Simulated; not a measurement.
Consider this structure.

```
Al N Ga
1.0
     3.14041    0.00000    0.00000
    -1.57021    2.71968    0.00000
     0.00000    0.00000   23.08848
Al N Ga
4 9 5
Direct
  0.00000 0.00000 0.00373
  0.33333 0.66667 0.11245
  0.66667 0.33333 0.22115
  0.00000 0.00000 0.32965
  0.00000 0.00000 0.08578
  0.33333 0.66667 0.19447
  0.66667 0.33333 0.30317
  0.00000 0.00000 0.41120
  0.33333 0.66667 0.52473
  0.66667 0.33333 0.63780
  0.00000 0.00000 0.75089
  0.33333 0.66667 0.86395
  0.66667 0.33333 0.97778
  0.33333 0.66667 0.44051
  0.66667 0.33333 0.55351
  0.00000 0.00000 0.66660
  0.33333 0.66667 0.77968
  0.66667 0.33333 0.89296
```

Say what kind of structure these coordinates give.

Answer. Its composition is Al₄Ga₅N₉. Space group P3m1 (No. 156), lattice primitive hexagonal. Cell content 4 Al, 5 Ga, 9 N; Z = 1. Each Al atom is coordinated by four N in a tetrahedral arrangement at 1.88 to 1.91 Å. The Ga atoms are each bonded to four N in a tetrahedral arrangement at 1.93 to 1.96 Å. Coordination numbers (contacts within bonding distance): N 4. The bonds build a three-dimensional framework.

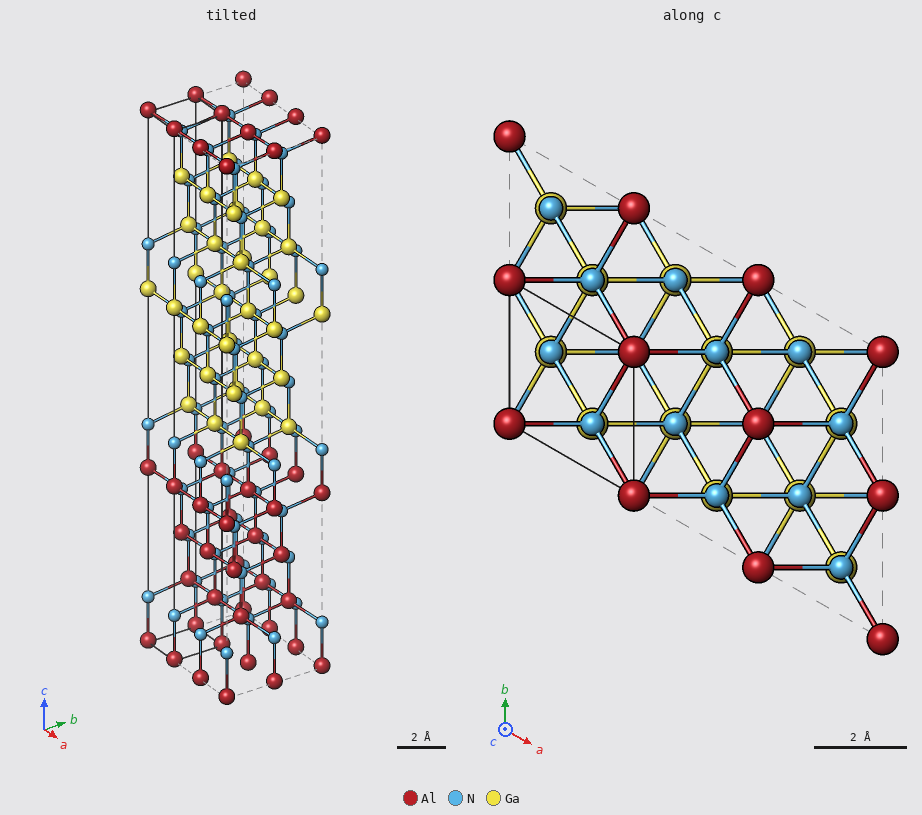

The crystal in a ball-and-stick representation, seen slightly off an axis and along the c axis. The structure is repeated 3×2×1 times; solid lines mark one conventional unit cell. Colours: aluminium red, gallium yellow, nitrogen blue.

It goes back to a structure based on an entry of the Materials Project. Relaxation method: DFT r2SCAN, scalar-relativistic, plane waves, PAW.

Run time: the r2SCAN cell relaxation behind this (18 atoms in its input) took 2.8 min of wall time on 2 threads of Intel Xeon Gold 6455B (Sapphire Rapids), with a peak memory of 1.2 GiB. The command was `dft run input.yaml --threads 2 --pin off --max-ram 5120MiB --backend cpu --events-out ev --progress --plain --runs-dir out`. The host was shared, so the time is rough. The program was a development build.
